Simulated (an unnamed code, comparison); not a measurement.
System: ZrP₂, space group Pnma (No. 62).

How it was computed, with the unnamed code: density functional and related methods for the ideal system with static nuclei, beside a published experiment.

method LDA; wave cutoff 420 eV; k mesh 6x10x4.

The measurement: powder XRD; bulk crystal.

What does the calculation give for the comparison of calculated and measured values of the lattice constant? The cases: a; b; c.

The mean deviation, computed less measured, is −0.077 Å and the mean absolute deviation 0.077 Å; every computed value is too low. The largest miss is that of a: 6.381 computed against 6.493 Å measured. The values, computed (measured): a 6.381 (6.493); b 3.460 (3.512); c 8.676 (8.743).

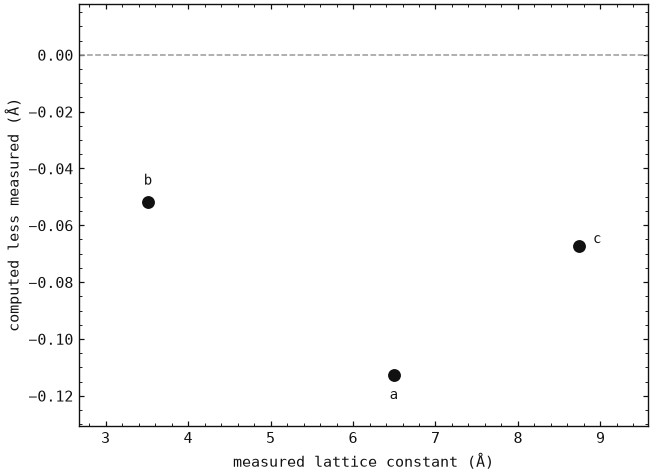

The deviations are plotted against the measured values.

Timing: 6 of the runs behind this (unnamed code; inputs of 12 atoms) took 25 s to 14 min of wall time each (median 8 min), on 4 threads of Intel Xeon at 2.5 GHz (Skylake/Cascade Lake). The hosts were shared with other jobs. The unnamed code was a development build.
